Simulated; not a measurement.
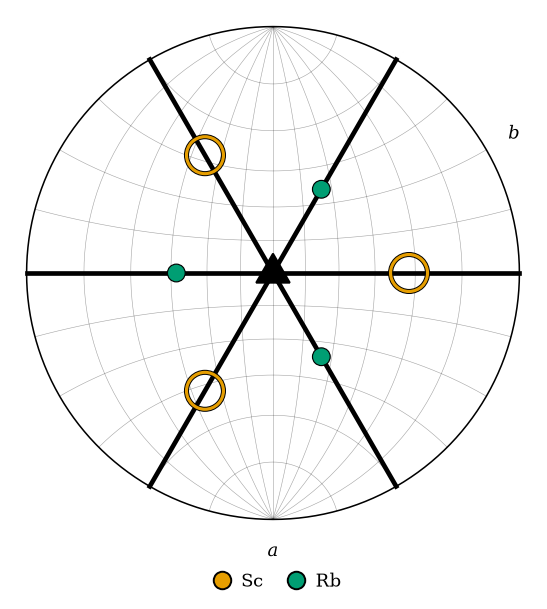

For RbScS2, a calculation's input that goes back to an entry of the Crystallography Open Database (an earlier step may have relaxed or displaced it): directions from one sulfur atom at (0, 0, 0.228) to its bonded neighbours, in stereographic projection down c (filled: above the plane of the page or in it, open: below). Geometry calculated from the standardised cell; symmetry tolerance 0.002 Å.

Neighbours are counted up to 3.34 Å for Sc, 3.96 Å for Rb. The symmetry elements of the site are drawn in: heavy lines are mirror planes (a heavy rim: a mirror in the plane of the page); lens, triangle, square and hexagon are 2-, 3-, 4- and 6-fold axes, a lens in an open square is −4, a triangle in an open hexagon −6; thin dashed diameters join the ends of axes that lie in the page; a small open circle marks inversion.

```yaml
crystal:
  lattice:
    - [3.82990, 0.00000, 0.00000]
    - [-1.91495, 3.31679, 0.00000]
    - [0.00000, 0.00000, 22.65600]
  atoms:
    - { symbol: Rb, position: [0.00000, 0.00000, 0.00000] }
    - { symbol: Sc, position: [0.33333, 0.66667, 0.16667] }
    - { symbol: S, position: [0.00000, 0.00000, 0.22811] }
    - { symbol: S, position: [0.66667, 0.33333, 0.10522] }
    - { symbol: Rb, position: [0.66667, 0.33333, 0.33333] }
    - { symbol: Sc, position: [0.00000, 0.00000, 0.50000] }
    - { symbol: S, position: [0.66667, 0.33333, 0.56144] }
    - { symbol: S, position: [0.33333, 0.66667, 0.43856] }
    - { symbol: Rb, position: [0.33333, 0.66667, 0.66667] }
    - { symbol: Sc, position: [0.66667, 0.33333, 0.83333] }
    - { symbol: S, position: [0.33333, 0.66667, 0.89478] }
    - { symbol: S, position: [0.00000, 0.00000, 0.77189] }
```

> How many neighbours are there, and at what angles?

6: 3 Sc at 2.61 Å, 3 Rb at 3.25 Å. Angles between bonds: 72° (3×), 94° (3×), 96° (6×), 165° (3×).

> What is the site's symmetry in the crystal?

Point group 3m (C3v), order 6: one threefold axis, three mirror planes. In R-3m (No. 166, hexagonal axes) this is Wyckoff position 6c.

Cost: the calculation behind this (4 atoms in its input) took 1.8 min on one thread of Arm Neoverse V1, with a peak memory of 0.77 GiB. Command: `dft run input.yaml --threads 1 --pin off --max-ram 3072MiB --backend cpu --events-out ev --progress --plain --runs-dir out`. The host was shared, so the time is rough. The program was a development build.
